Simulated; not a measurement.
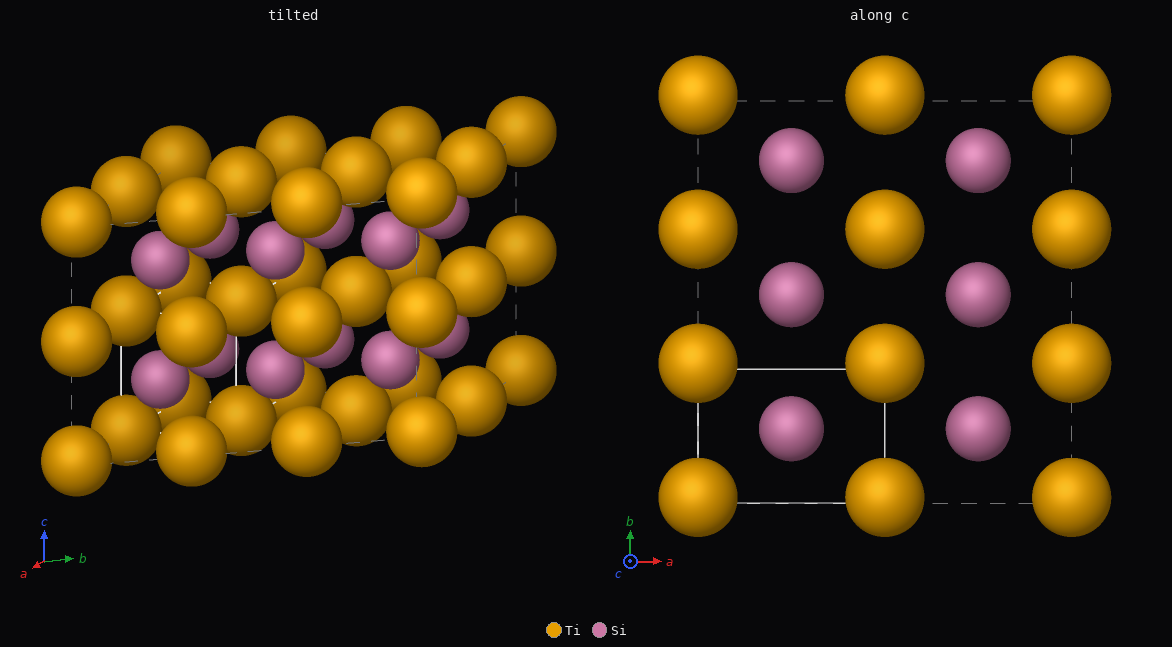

The figure gives a spheres-only picture of the atoms, viewed slightly off an axis and along the c axis. The drawing covers 2×3×2 cells, and the solid lines enclose one simulation cell.

This input was run:
```yaml
crystal:
  lattice:
    - [3.91291747, 0.0, 0.0]
    - [0.0, 1.86089791, 2.139481]
    - [0.0, -1.86089791, 2.139481]
  atoms:
    - { symbol: Ti, position: [0.0, 0.044836, 0.044836] }
    - { symbol: Si, position: [0.5, 0.556664, 0.556664] }
basis:
  ecutwfc: 420
kpoints:
  mp_grid: { grid: [12, 18, 18] }
hamiltonian:
  xc: pbesol
scf:
  occupations: { method: gaussian, width: 0.15 }
output:
  forces: true
  stress: true
  eigenvalues: true
```
Run as:
```sh
dft run input.yaml --threads 1 --pin off --max-ram 2560MiB --backend cpu --events-out ev --progress --plain --runs-dir out
```

Level of theory and settings: DFT PBEsol, scalar-relativistic, plane waves, PAW, plane waves up to 420 eV, k-points on a 12×18×18 grid, Gaussian smearing of 0.15 eV, no spin polarisation.

### What is the band gap, if any?

A metal: bands cross the Fermi level.

### Under what pressure is the structure?

The computed pressure is -11.6 GPa (stretched: it would shrink). The stress isn't hydrostatic: its largest component is 13.0 GPa in size.

The model was built from a structure listed in the Materials Project. The cell was then strained or its atoms displaced on purpose. It was run through an electronic-structure code as a DFT input.

At this level of theory the run's own cell isn't at rest (stretched, at -12 GPa), so its distances can differ from those at equilibrium, the more so the softer the solid.

Cost: the PBEsol single point behind this (2 atoms in its input) took 14 s of wall time on one thread of Intel Xeon 6975P-C (Granite Rapids), with a peak memory of 0.61 GiB. The host was shared with other jobs. The program was a development build.
